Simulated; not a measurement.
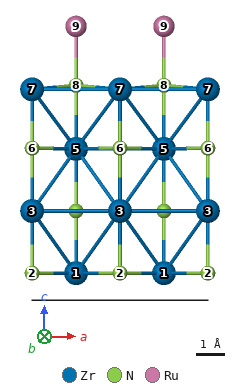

Starting structure of a slab of composition Zr4RuN4 (cut from the Fm-3m phase). The picture is a ball-and-stick view of the 2 × 2 repeat of the cell, outlined in the plane, without the vacuum, seen along the b axis.

Case: Ru put at a top N site. The slab is the (1 0 0) face of ZrN with Ru on it. 4 atoms are held fixed.

These are results of an electronic-structure code, DFT r2SCAN, scalar-relativistic, plane waves, PAW, not measurements.

Input
```yaml
crystal:
  lattice:
    - [3.2429610867, 0.0, 0.0]
    - [0.0, 3.2429610867, 0.0]
    - [0.0, 0.0, 25.8793593265]
  atoms:
    - { symbol: Zr, position: [0.5, 0.5, 0.3284470799] }
    - { symbol: "N", position: [0.0, 0.0, 0.3284470799] }
    - { symbol: Zr, position: [0.0, 0.0, 0.417055138] }
    - { symbol: "N", position: [0.5, 0.5, 0.417055138] }
    - { symbol: Zr, position: [0.5, 0.5, 0.5055960491] }
    - { symbol: "N", position: [0.0, 0.0, 0.5066796269] }
    - { symbol: Zr, position: [0.0, 0.0, 0.5904644537] }
    - { symbol: "N", position: [0.5, 0.5, 0.5960772829] }
    - { symbol: Ru, position: [0.5, 0.5, 0.6803142986], spin: 4.0 }
basis:
  ecutwfc: 500
kpoints:
  mp_grid: { grid: [9, 9, 1] }
hamiltonian:
  xc: r2scan
scf:
  occupations: { method: gaussian, width: 0.1 }
output:
  forces: true
  eigenvalues: true
  populations: true
  write_density: true
  write_potential: true
  elf: true
  volumetric_format: npy
magnetization:
  spin_polarized: true
relax:
  adjacent_minimum: "off"
  f_tol: 0.03
  max_steps: 70
  constraints: [{ sites: [0, 1, 2, 3] }]
efield:
  axis: 3
  dipole_correction: true
  ramp_width: 0.04
```

Command:
```bash
dft run input.yaml --threads 2 --pin off --max-ram 5120MiB --backend cpu --events-out ev --progress --plain --runs-dir out
```

### Where does the constrained relaxation end?

The atom that moves furthest is Ru9 (0.41 Å along the normal (−c)). Largest moves by element: Ru 0.41 Å, Zr 0.26 Å, N 0.21 Å. The lattice vectors keep their values. Some distances before and after: Zr7–Ru9 3.266 → 2.828 Å, N6–Zr7 2.168 → 2.409 Å, Zr5–N8 2.342 → 2.116 Å, N8–Ru9 2.180 → 1.986 Å. Among the angles between lasting bonds that change: Zr5–N8–Zr7 86.4° → 98.2°, Zr7–N8–Ru9 93.6° → 81.8°, Zr7–N8–Zr7 172.8° → 163.6°. The energy falls by 1.137 eV per cell of the calculation in 5 accepted moves (6 points after the start). Largest force component left free by the constraints: 2.6 eV/Å at the start, 0.015 eV/Å at the end. 1 step only repeated the SCF at the same geometry. The program noted that the starting moments weren't kept.

The end point in the same view:

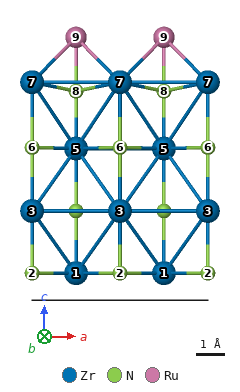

Limits of the set-up: the periodic images lie only 3.2 Å apart, so the values are limited by the cell's size.

The r2SCAN relaxation behind this (9 atoms in its input) took 10 min of wall time on 2 threads of AMD EPYC 7R43 (Zen 3), with a peak memory of 1.3 GiB. The host was shared, so the time is rough. The program was a development build.
